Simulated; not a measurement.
Mg₉O₈: geometry relaxation (part 1 of 2)

Mg₉O₈ (defect cell, 17 atoms in the cell), computed with DFT LDA, scalar-relativistic, plane waves, PAW, PAW set soft_1, no spin polarisation.

The structure derives from an entry of the Crystallography Open Database. It belongs to a series of runs on one base structure; here: start relaxed.

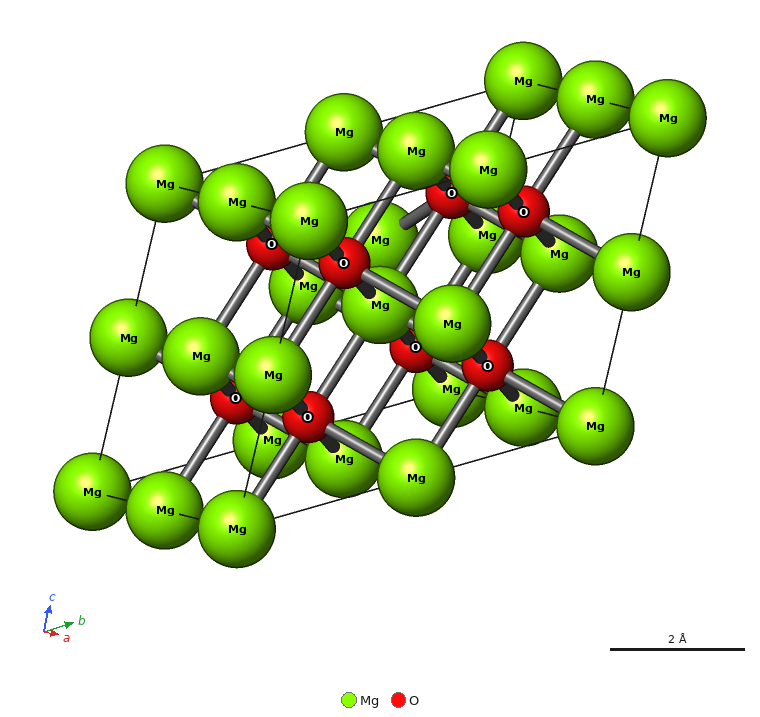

Fig. 1: The structure as given in the input (ball-and-stick view of the cell of the calculation, seen slightly off an axis).

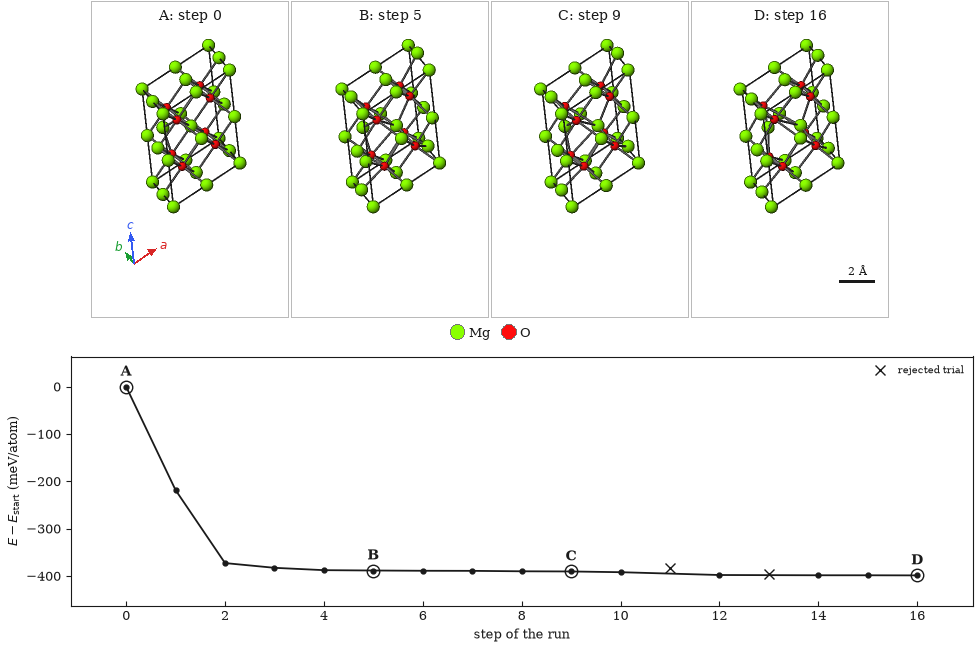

Fig. 2: Frames of the relaxation (ball-and-stick view of the cell of the calculation (origin shifted), seen slightly off an axis) above the curves, on which the letters mark them (the first geometry is step 0 here and step 1 in the log).

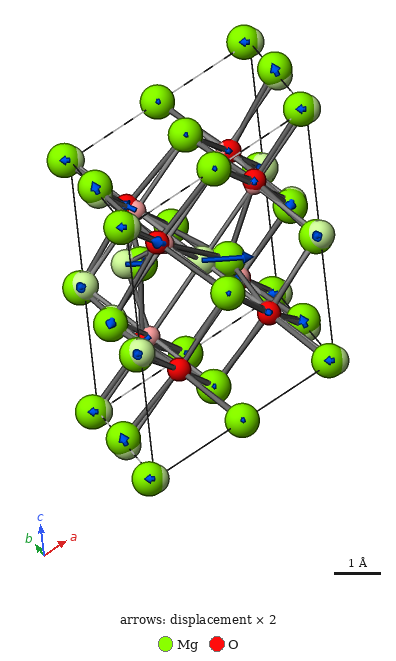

Fig. 3: Start (faint) and end (solid) with the displacements as blue arrows, magnified 2 times (ball-and-stick view of the cell of the calculation (origin shifted), seen slightly off an axis). Over 16 geometry steps the energy falls by 399 meV per atom. Largest force component: 7.2 eV/Å at the start, 0.034 eV/Å at the end. The line search rejected the trial steps at points 11, 13 (counted from 0) and went back. Mg15 moves most: 0.58 Å. By element the largest moves are Mg 0.58 Å, O 0.24 Å. The cell doesn't change. Among the contacts that change: O4–Mg15 2.005 → 2.625 Å, O8–Mg15 2.006 → 2.624 Å, O16–Mg17 1.774 → 2.013 Å, O10–Mg15 2.006 → 1.823 Å. Near contacts open: O4–Mg15 (2.01 → 2.63 Å), O6–Mg15 (2.01 → 2.63 Å), O8–Mg15 (2.01 → 2.62 Å). Among the angles that change: O4–Mg15–O14 180.0° → 151.1°, O10–Mg15–O12 90.0° → 110.6°, O10–Mg15–O14 90.0° → 110.3°. (Atoms are counted from 1 in the order of the input.)

The input and output of the run follow.

The input:
```yaml
accuracy: low
crystal:
  lattice:
    - [0.0, 4.011, 4.011]
    - [4.011, 0.0, 4.011]
    - [4.011, 4.011, 0.0]
  atoms:
    - { symbol: Mg, position: [0.0, 0.0, 0.0] }
    - { symbol: O, position: [0.25, 0.25, 0.25] }
    - { symbol: Mg, position: [0.0, 0.0, 0.5] }
    - { symbol: O, position: [0.25, 0.25, 0.75] }
    - { symbol: Mg, position: [0.0, 0.5, 0.0] }
    - { symbol: O, position: [0.25, 0.75, 0.25] }
    - { symbol: Mg, position: [0.0, 0.5, 0.5] }
    - { symbol: O, position: [0.25, 0.75, 0.75] }
    - { symbol: Mg, position: [0.5, 0.0, 0.0] }
    - { symbol: O, position: [0.75, 0.25, 0.25] }
    - { symbol: Mg, position: [0.5, 0.0, 0.5] }
    - { symbol: O, position: [0.75, 0.25, 0.75] }
    - { symbol: Mg, position: [0.5, 0.5, 0.0] }
    - { symbol: O, position: [0.75, 0.75, 0.25] }
    - { symbol: Mg, position: [0.5, 0.5, 0.5] }
    - { symbol: O, position: [0.75, 0.75, 0.75] }
    - { symbol: Mg, position: [0.1330904, 0.6219745, 0.6253195] }
basis:
  ecutwfc: 420.0
kpoints:
  mp_grid: { grid: [2, 2, 2] }
hamiltonian:
  xc: lda
  pseudopotentials: { kind: paw, paw: { folder: soft_1 } }
scf:
  occupations: { method: fermi_dirac, width: 0.02 }
  lower_state_search: "off"
relax:
  f_tol: 0.08
  max_steps: 25
  adjacent_minimum: "off"
```

Launched with:
```bash
dft run input.yaml --threads 1 --pin off --max-ram 3072MiB --backend cpu --events-out ev --progress --plain --runs-dir out
```

Output:
```
Warning: [file] the record states the generating functional pbe (its physics header spells it `PBE`), which answers neither for hamiltonian.xc's functional nor for the lda family's — results may be inconsistent (PPs are generated against a specific XC)
Warning: [file] the record states the generating functional pbe (its physics header spells it `PBE`), which answers neither for hamiltonian.xc's functional nor for the lda family's — results may be inconsistent (PPs are generated against a specific XC)
Engine: dft, aarch64-unknown-linux-gnu
Pseudopotentials: kind: paw
Pseudopotential: Mg, paw, valence charge 10, recommended cutoff 420 eV (normal), [file]
Pseudopotential: O, paw, valence charge 6, recommended cutoff 420 eV (normal), [file]
Functional definition: SPW92
  exchange = slater_x
  correlation = pw_c
Crystal: 17 atoms, lattice volume = 129.059 Å³
Basis set: ecut = 420 eV, 2565 PW (Γ)
Bands: 86, of which v1, the nominal top of the filled ones, is band 69 counted from 1 (68 counted from 0)
Symmetry: 1 space group operations
Space group: P1 (ITA 1), of the structure as read, at distance tolerance 5.1e-5 Å
k-points: 8
Non-local potential: Mg, projectors of the file, l = 0: 3, l = 1: 2, l = 2: 1
Non-local potential: O, projectors of the file, l = 0: 2, l = 1: 2, l = 2: 1
PAW form: soft (Blöchl's): semilocal exchange-correlation on the pseudo side does not see the compensation charge
PAW frozen core: Mg, regenerated for the run's functional, and the local potential with it (the file was generated under x = pbe(κ = 0.804, μ = 0.2195149727645171), c = pbe(β = 0.06672455060314922))
PAW frozen core: O, regenerated for the run's functional, and the local potential with it (the file was generated under x = pbe(κ = 0.804, μ = 0.2195149727645171), c = pbe(β = 0.06672455060314922))
PAW one-centre angular grid: Mg, 110 points (default); XC on 64 Gauss nodes
PAW one-centre angular grid: O, 110 points (default); XC on 64 Gauss nodes
Initial density: superposition of atomic densities (chi_scale 0.1, normalization cell, long waves kept (reshape's long-wave potential 0.06 eV rms))
Initial wavefunctions: pseudopotential atomic-orbital guess
Functional: x = slater, c = lda
SCF iter   1: F=—  HF=-21557.209964 eV  |F-HF|=—  |Δ(HF+E_count)|=         —  Δρ=7.04e-2  dr2=6.75e0  ethr=3.10e-3  ⟨swp⟩=7.0  Hψ=2865  notcnv=0  defer=2
preconditioner: auto → Resta (q_TF=auto, 2.759 Å⁻¹)  ε∞=3.6  [insulator: Δε(μ)=0.179 eV  Ē_g=15.378 eV  σ=0.020 eV  W_gap=0.98  n_scr=58 (ndim 8)  ℏωp=24.9 eV  f_vac=0.000  D(μ)=0.43/eV (n_scr^D=0)  ε∞_Penn≈3.6]
SCF iter   2: F=—  HF=-21555.518736 eV  |F-HF|=—  |Δ(HF+E_count)|=    1.69e0  Δρ=3.35e-2  dr2=1.36e0  ethr=3.10e-3  ⟨swp⟩=3.8  Hψ=1324  notcnv=0  defer=74
SCF iter   3: F=—  HF=-21555.406048 eV  |F-HF|=—  |Δ(HF+E_count)|=   1.13e-1  Δρ=1.02e-2  dr2=8.39e-2  ethr=9.87e-4  ⟨swp⟩=3.8  Hψ=1024  notcnv=0  defer=74
SCF iter   4: F=—  HF=-21555.399725 eV  |F-HF|=—  |Δ(HF+E_count)|=   6.32e-3  Δρ=3.15e-3  dr2=1.14e-2  ethr=6.08e-5  ⟨swp⟩=3.1  Hψ=1012  notcnv=0  defer=74
SCF iter   5: F=—  HF=-21555.398438 eV  |F-HF|=—  |Δ(HF+E_count)|=   1.29e-3  Δρ=8.58e-4  dr2=1.19e-3  ethr=8.29e-6  ⟨swp⟩=2.0  Hψ=1067  notcnv=0  defer=74
SCF iter   6: F=—  HF=-21555.398412 eV  |F-HF|=—  |Δ(HF+E_count)|=   2.64e-5  Δρ=4.70e-4  dr2=4.63e-4  ethr=8.59e-7  ⟨swp⟩=2.0  Hψ=762  notcnv=0  defer=74
SCF iter   7: F=—  HF=-21555.398366 eV  |F-HF|=—  |Δ(HF+E_count)|=   4.56e-5  Δρ=1.23e-4  dr2=1.39e-5  ethr=7.25e-8  ⟨swp⟩=3.0  Hψ=2390  notcnv=0
SCF iter   8: F=-21555.398363 eV  HF=-21555.398367 eV  |F-HF|=3.38e-6  |Δ(HF+E_count)|=   5.19e-7  Δρ=5.38e-5  dr2=4.95e-6  ethr=1.01e-8  ⟨swp⟩=3.0  Hψ=1828  notcnv=0
SCF 1 converged in 8 iterations: F = -21555.398363 eV  dr2 = 4.95e-6
  greatest PAW one-centre occupation: 1.005 electrons in one spin orbital (limit 2), on the Mg atom at site 16 (counted from 0), in its partial waves of l = 1
relax step   1: F+E_penalty+E_count = -21555.39836324 eV  Δ(F+E_penalty+E_count) = +0.000e0 eV  max|allowed force component| = 7.240e0 eV/Å  Δτ_max = 0.0000 Å  (8 SCF iters, dr2 threshold 1.00e-4 eV, accepted)
Initial density: handed on by an earlier stage of this run
Initial wavefunctions: those handed on with the density
iter 1 solved again at ethr=4.46e-4 eV; its pass at ethr=3.10e-3 eV (dr2=6.15e-1 eV) is discarded
SCF iter   1: F=—  HF=-21559.249137 eV  |F-HF|=—  |Δ(HF+E_count)|=         —  Δρ=1.73e-2  dr2=6.15e-1  ethr=4.46e-4  ⟨swp⟩=1.0  Hψ=2660  notcnv=0  defer=10
preconditioner: auto → Kerker (q_TF=auto, 2.759 Å⁻¹)  [metal: Δε(μ)=0.009 eV  Ē_g=17.096 eV  σ=0.020 eV  W_gap=0.11  n_scr=58 (ndim 8)  ℏωp=26.6 eV  f_vac=0.000  D(μ)=16.75/eV (n_scr^D=258)]
SCF iter   2: F=—  HF=-21559.153225 eV  |F-HF|=—  |Δ(HF+E_count)|=   9.59e-2  Δρ=7.90e-3  dr2=1.44e-1  ethr=4.45e-4  ⟨swp⟩=2.0  Hψ=673  notcnv=0  defer=10
SCF iter   3: F=—  HF=-21559.119410 eV  |F-HF|=—  |Δ(HF+E_count)|=   3.38e-2  Δρ=2.60e-3  dr2=2.31e-2  ethr=1.04e-4  ⟨swp⟩=2.2  Hψ=811  notcnv=0  defer=67
SCF iter   4: F=—  HF=-21559.112526 eV  |F-HF|=—  |Δ(HF+E_count)|=   6.88e-3  Δρ=8.82e-4  dr2=1.24e-3  ethr=1.67e-5  ⟨swp⟩=2.2  Hψ=1175  notcnv=0  defer=77
SCF iter   5: F=—  HF=-21559.112226 eV  |F-HF|=—  |Δ(HF+E_count)|=   3.00e-4  Δρ=5.10e-4  dr2=2.77e-4  ethr=9.01e-7  ⟨swp⟩=2.0  Hψ=878  notcnv=0  defer=77
SCF iter   6: F=—  HF=-21559.112154 eV  |F-HF|=—  |Δ(HF+E_count)|=   7.20e-5  Δρ=1.23e-4  dr2=1.88e-5  ethr=7.25e-8  ⟨swp⟩=3.0  Hψ=2482  notcnv=0
SCF iter   7: F=-21559.112148 eV  HF=-21559.112150 eV  |F-HF|=1.91e-6  |Δ(HF+E_count)|=   3.68e-6  Δρ=3.58e-5  dr2=2.47e-6  ethr=1.36e-8  ⟨swp⟩=4.0  Hψ=1959  notcnv=0
SCF 2 converged in 7 iterations: F = -21559.112148 eV  dr2 = 2.47e-6
  greatest PAW one-centre occupation: 1.004 electrons in one spin orbital (limit 2), on the Mg atom at site 16 (counted from 0), in its partial waves of l = 1
relax step   2: F+E_penalty+E_count = -21559.11214830 eV  Δ(F+E_penalty+E_count) = -3.714e0 eV  max|allowed force component| = 4.427e0 eV/Å  Δτ_max = 0.1000 Å  (7 SCF iters, dr2 threshold 1.00e-4 eV, accepted)
SCF iter   1: F=—  HF=-21562.881258 eV  |F-HF|=—  |Δ(HF+E_count)|=         —  Δρ=5.08e-2  dr2=7.48e0  ethr=3.10e-3  ⟨swp⟩=5.9  Hψ=2196  notcnv=0  defer=29
preconditioner: auto → Resta (q_TF=auto, 2.759 Å⁻¹)  ε∞=3.4  [insulator: Δε(μ)=0.186 eV  Ē_g=16.968 eV  σ=0.020 eV  W_gap=0.66  n_scr=58 (ndim 8)  ℏωp=26.6 eV  f_vac=0.000  D(μ)=8.34/eV (n_scr^D=88)  ε∞_Penn≈3.4]
SCF iter   2: F=—  HF=-21561.804117 eV  |F-HF|=—  |Δ(HF+E_count)|=    1.08e0  Δρ=1.91e-2  dr2=3.08e-1  ethr=3.10e-3  ⟨swp⟩=3.0  Hψ=904  notcnv=0  defer=86
preconditioner: auto → Kerker (q_TF=auto, 2.759 Å⁻¹)  [metal: Δε(μ)=0.006 eV  Ē_g=16.925 eV  σ=0.020 eV  W_gap=0.07  n_scr=58 (ndim 8)  ℏωp=26.6 eV  f_vac=0.000  D(μ)=12.15/eV (n_scr^D=168)]
SCF iter   3: F=—  HF=-21561.740333 eV  |F-HF|=—  |Δ(HF+E_count)|=   6.38e-2  Δρ=6.90e-3  dr2=3.85e-2  ethr=2.23e-4  ⟨swp⟩=2.0  Hψ=862  notcnv=0  defer=86
SCF iter   4: F=—  HF=-21561.734591 eV  |F-HF|=—  |Δ(HF+E_count)|=   5.74e-3  Δρ=2.60e-3  dr2=8.41e-3  ethr=2.79e-5  ⟨swp⟩=2.0  Hψ=778  notcnv=0  defer=86
SCF iter   5: F=—  HF=-21561.732871 eV  |F-HF|=—  |Δ(HF+E_count)|=   1.72e-3  Δρ=4.57e-4  dr2=5.56e-4  ethr=6.09e-6  ⟨swp⟩=2.0  Hψ=1108  notcnv=0  defer=86
SCF iter   6: F=—  HF=-21561.732714 eV  |F-HF|=—  |Δ(HF+E_count)|=   1.57e-4  Δρ=1.90e-4  dr2=6.38e-5  ethr=4.03e-7  ⟨swp⟩=2.0  Hψ=803  notcnv=0  defer=86
[...]
  greatest PAW one-centre occupation: 1.003 electrons in one spin orbital (limit 2), on the Mg atom at site 16 (counted from 0), in its partial waves of l = 1
relax step   3: F+E_penalty+E_count = -21561.73269026 eV  Δ(F+E_penalty+E_count) = -2.621e0 eV  max|allowed force component| = 5.726e-1 eV/Å  Δτ_max = 0.1672 Å  (7 SCF iters, dr2 threshold 1.00e-4 eV, accepted)
preconditioner: auto → Kerker (q_TF=auto, 2.759 Å⁻¹)  [metal: Δε(μ)=0.009 eV  Ē_g=16.860 eV  σ=0.020 eV  W_gap=0.11  n_scr=58 (ndim 8)  ℏωp=26.6 eV  f_vac=0.000  D(μ)=11.47/eV (n_scr^D=136)]
relax step   4: F+E_penalty+E_count = -21561.90313102 eV  Δ(F+E_penalty+E_count) = -1.704e-1 eV  max|allowed force component| = 5.182e-1 eV/Å  Δτ_max = 0.0365 Å  (6 SCF iters, dr2 threshold 2.05e-5 eV, accepted)
preconditioner: auto → Kerker (q_TF=auto, 2.759 Å⁻¹)  [metal: Δε(μ)=0.016 eV  Ē_g=16.801 eV  σ=0.020 eV  W_gap=0.19  n_scr=58 (ndim 8)  ℏωp=26.6 eV  f_vac=0.000  D(μ)=9.99/eV (n_scr^D=112)]
relax step   5: F+E_penalty+E_count = -21561.98746775 eV  Δ(F+E_penalty+E_count) = -8.434e-2 eV  max|allowed force component| = 1.816e-1 eV/Å  Δτ_max = 0.0420 Å  (7 SCF iters, dr2 threshold 1.68e-5 eV, accepted)
preconditioner: auto → Resta (q_TF=auto, 2.759 Å⁻¹)  ε∞=3.5  [insulator: Δε(μ)=0.059 eV  Ē_g=16.789 eV  σ=0.020 eV  W_gap=0.63  n_scr=58 (ndim 8)  ℏωp=26.6 eV  f_vac=0.000  D(μ)=4.29/eV (n_scr^D=26)  ε∞_Penn≈3.5]
preconditioner: auto → Kerker (q_TF=auto, 2.759 Å⁻¹)  [metal: Δε(μ)=0.040 eV  Ē_g=16.788 eV  σ=0.020 eV  W_gap=0.46  n_scr=58 (ndim 8)  ℏωp=26.6 eV  f_vac=0.000  D(μ)=5.76/eV (n_scr^D=58)]
relax step   6: F+E_penalty+E_count = -21561.99960567 eV  Δ(F+E_penalty+E_count) = -1.214e-2 eV  max|allowed force component| = 1.875e-1 eV/Å  Δτ_max = 0.0420 Å  (8 SCF iters, accepted)
preconditioner: auto → Kerker (q_TF=auto, 2.759 Å⁻¹)  [metal: Δε(μ)=0.042 eV  Ē_g=16.775 eV  σ=0.020 eV  W_gap=0.48  n_scr=58 (ndim 8)  ℏωp=26.6 eV  f_vac=0.000  D(μ)=5.88/eV (n_scr^D=58)]
relax step   7: F+E_penalty+E_count = -21562.00926520 eV  Δ(F+E_penalty+E_count) = -9.660e-3 eV  max|allowed force component| = 7.510e-2 eV/Å  Δτ_max = 0.0110 Å  (7 SCF iters, accepted)
preconditioner: auto → Resta (q_TF=auto, 2.759 Å⁻¹)  ε∞=3.5  [insulator: Δε(μ)=0.057 eV  Ē_g=16.772 eV  σ=0.020 eV  W_gap=0.61  n_scr=58 (ndim 8)  ℏωp=26.6 eV  f_vac=0.000  D(μ)=4.59/eV (n_scr^D=26)  ε∞_Penn≈3.5]
relax step   8: F+E_penalty+E_count = -21562.01215896 eV  Δ(F+E_penalty+E_count) = -2.894e-3 eV  max|allowed force component| = 1.332e-1 eV/Å  Δτ_max = 0.0074 Å  (6 SCF iters, accepted)
preconditioner: auto → Resta (q_TF=auto, 2.759 Å⁻¹)  ε∞=3.5  [insulator: Δε(μ)=0.131 eV  Ē_g=16.768 eV  σ=0.020 eV  W_gap=0.93  n_scr=58 (ndim 8)  ℏωp=26.6 eV  f_vac=0.000  D(μ)=1.21/eV (n_scr^D=0)  ε∞_Penn≈3.5]
relax step   9: F+E_penalty+E_count = -21562.02801911 eV  Δ(F+E_penalty+E_count) = -1.586e-2 eV  max|allowed force component| = 3.867e-1 eV/Å  Δτ_max = 0.0681 Å  (8 SCF iters, accepted)
preconditioner: auto → Kerker (q_TF=auto, 2.759 Å⁻¹)  [metal: Δε(μ)=0.032 eV  Ē_g=16.777 eV  σ=0.020 eV  W_gap=0.37  n_scr=58 (ndim 8)  ℏωp=26.6 eV  f_vac=0.000  D(μ)=6.79/eV (n_scr^D=58)]
preconditioner: auto → Resta (q_TF=auto, 2.759 Å⁻¹)  ε∞=3.5  [insulator: Δε(μ)=0.087 eV  Ē_g=16.778 eV  σ=0.020 eV  W_gap=0.80  n_scr=58 (ndim 8)  ℏωp=26.6 eV  f_vac=0.000  D(μ)=2.52/eV (n_scr^D=14)  ε∞_Penn≈3.5]
```

Run time: the LDA relaxation behind this (17 atoms in its input) took 56 s on one thread of Arm Neoverse V2, with a peak memory of 0.37 GiB. The host was shared with other jobs. The program was a development build.
